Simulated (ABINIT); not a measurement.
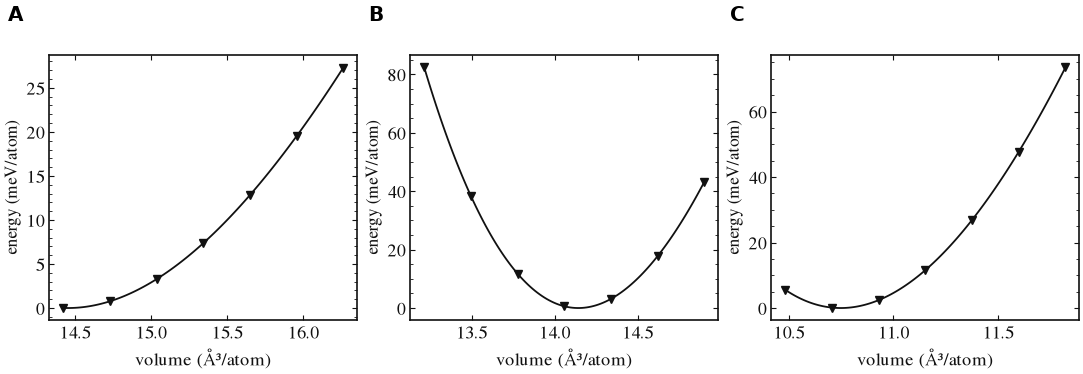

Each panel shows the energy against volume for one of these solids: HfO₂, Fm-3m (No. 225); Ir, Fm-3m (No. 225); Li₂S, Fm-3m (No. 225).

Method: plane-wave DFT, no spin polarisation; energies at scaled volumes of the given cell, shape and fractions fixed, counted from the fit's minimum, third-order Birch-Murnaghan fit (ABINIT 10.8.3). Level: PBE with D3(BJ).

### Which panel belongs to which solid?

A is Li₂S (energy from 0.01 meV/atom to 27.30 meV/atom, V0 14.45 Å³/atom, B0 48.3 GPa); B is Ir (energy from 0.61 meV/atom to 82.38 meV/atom, V0 14.14 Å³/atom, B0 378 GPa); C is HfO₂ (energy from 0.12 meV/atom to 73.46 meV/atom, V0 10.75 Å³/atom, B0 261 GPa).

For HfO₂, limits of the calculation: pressures at fixed basis lie under the slope of the energies.

For Ir, limits of the calculation: pressures at fixed basis lie under the slope of the energies.

For Li₂S, limits of the calculation: the fit and the printed pressures don't fully agree, or the minimum lies near the end of the range; pressures at fixed basis lie under the slope of the energies.

Timing: 3 timed runs behind this (PBE+D3(BJ) equation of state) took 44 s to 2.6 min of wall time each, on one thread of Arm Neoverse V1 or Intel Xeon 6975P-C (Granite Rapids). Launch command: `abinit run.abi > log 2>&1`. The hosts were shared with other jobs, which can slow a run.
